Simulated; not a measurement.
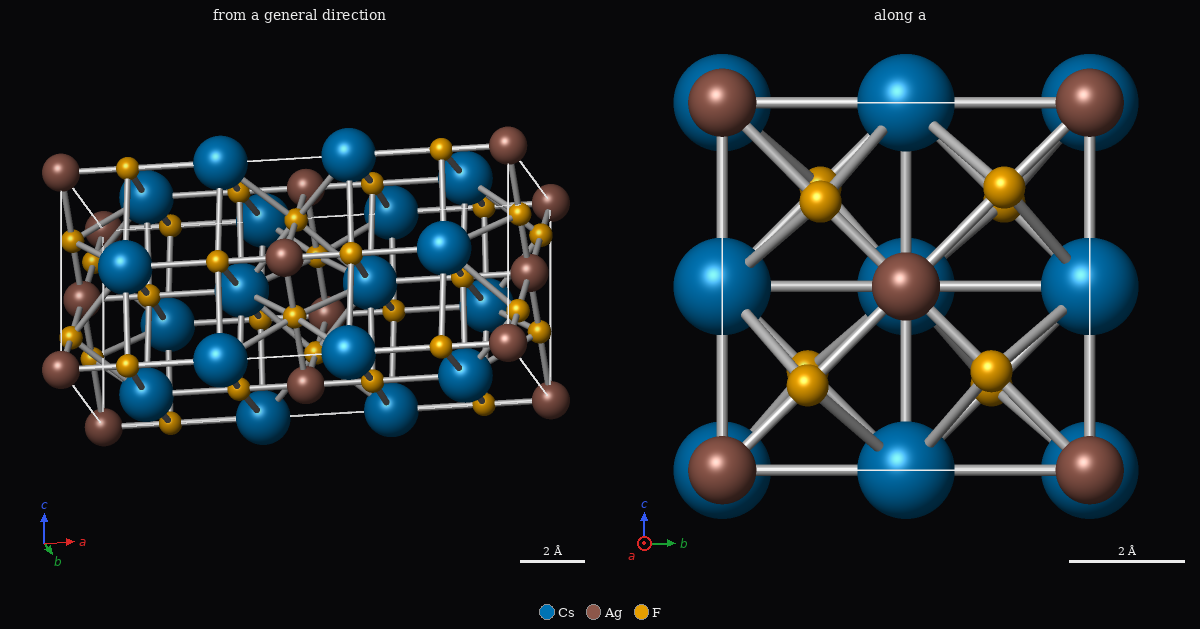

The figure gives a ball-and-stick picture of the atoms, viewed from a general direction and along the a axis. Atoms at the boundary of the conventional unit cell (the box) are drawn once for each face, edge or corner they touch.

Lattice parameters: a = 14.291 Å, b = 6.435 Å, c = 6.434 Å, α = 90.00°, β = 90.00°, γ = 90.00°.

Question: Formula?

Answer: Cs$_{2}$AgF$_{4}$. The cell holds 8 Cs, 4 Ag, 16 F, counting shared atoms by their share.

Question: Give the crystal system and centring.

Answer: Base-centred orthorhombic.

Question: To which atoms is each Cs bonded?

Answer: Nine F at about 3.0 to 3.2 Å.

Question: What kind of network do the bonds form?

Answer: With all bonds counted the structure is a three-dimensional framework. Leaving out the bonds to Cs, what remains is AgF4 layers parallel to (100).

Starting structure: a structure listed in the Materials Project. Earlier steps of the study may have refined or changed the cell and positions. It went into a calculation with the program.

The run behind this (14 atoms in its input) took 90 s on one thread of Intel Xeon 6975P-C (Granite Rapids). Command: `dft run input.yaml --threads 1 --pin off --max-ram 2560MiB --backend cpu --events-out ev --progress --plain --runs-dir out`. The host was shared, and the program was a development build.
